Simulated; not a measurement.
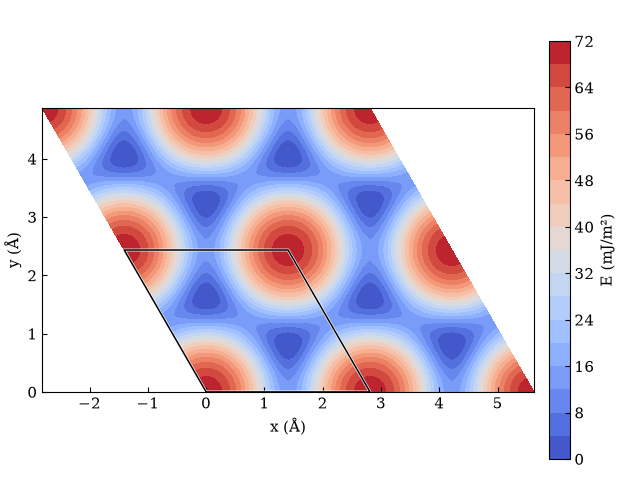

A bilayer of two NiO₂ sheets (1T type), the upper one turned by 180 degrees about the normal (6 atoms in the cell). The upper layer of a bilayer is slid over the lower one; relaxed at each slide: the heights of all atoms; the origin of the map has O4 above O3. Places are given modulo a cell vector. The map is drawn in real space over the plane of the slide. The scan uses a 6 × 6 grid; 7 points were computed and 29 follow by symmetry. All energies are given in mJ/m² relative to the lowest grid point. These are results of an electronic-structure code, DFT PBE+D3(BJ), scalar-relativistic, plane waves, PAW, not measurements. Settings: cutoff 420 eV, k-mesh 12×12×1, gaussian smearing 0.05 eV, no spin polarisation.

The picture shows filled contours, the outline of one cell of the 2 × 2 shown. Between grid points the surface is interpolated.

The lowest grid point is at (2/6, 4/6) of the cell vectors; the map holds 2 wells of about this depth. The highest grid point, (0/6, 0/6) of the cell vectors, lies 71 mJ/m² above the lowest. On the interpolated surface the easiest way out of the lowest well to a well of about the same depth near (4/6, 2/6) of the cell vectors passes a barrier of about 13 mJ/m². Facing atoms of the upper layer at the lowest point: O above O of a deeper plane, the Ni behind them above O; at the highest: O above O, the Ni behind them above Ni. The relaxed distance between the facing planes is 2.58 Å at the lowest and 2.96 Å at the highest point.

The scan is repeated rigidly (the distance between the facing planes is held at 2.55 Å); all else is set up alike. At a held distance the lowest stacking need not be the one that binds best once the distance relaxes.

Question: What will the new map look like?

Answer: The lowest place stays at (2/6, 4/6) of the cell vectors. The span from the lowest to the highest grid point grows from 71 to 171 mJ/m². The easiest pass out of the lowest well goes from about 13 to about 16 mJ/m² on the interpolated surfaces. In the new map: facing atoms of the upper layer at the lowest point: O above O of a deeper plane, the Ni behind them above O; at the highest: O above O, the Ni behind them above Ni.

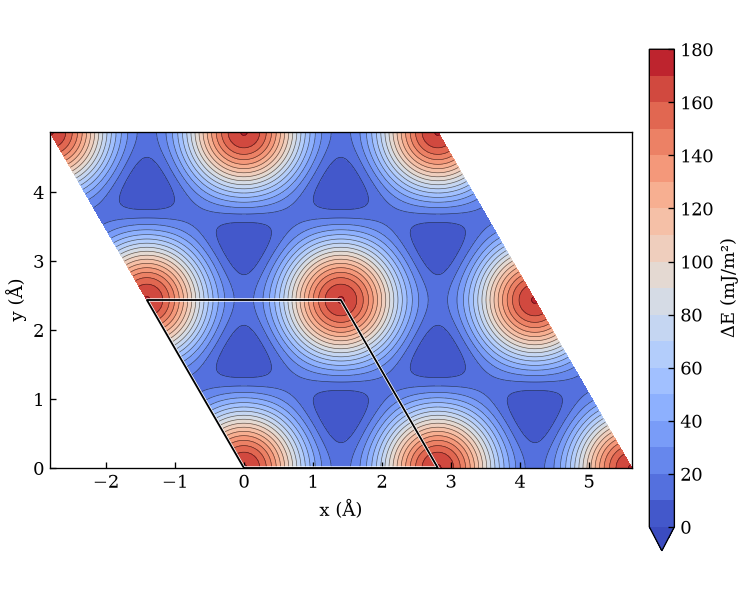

The map after the change, on a colour scale of its own. In the figure: filled contours, the outline of one cell of the 2 × 2 shown. Between grid points the surface is interpolated.

Cost: of two timed runs behind this (inputs of 6 atoms), the shorter needed 8.1 min of wall time and the longer 15 min, on one thread of AMD EPYC 7R43 (Zen 3) or Arm Neoverse N1. Launch command: `dft run input.yaml --threads 1 --pin off --max-ram 3072MiB --backend cpu --events-out ev --progress --plain --runs-dir out`. The hosts were shared, so the times are rough. The program was a development build.
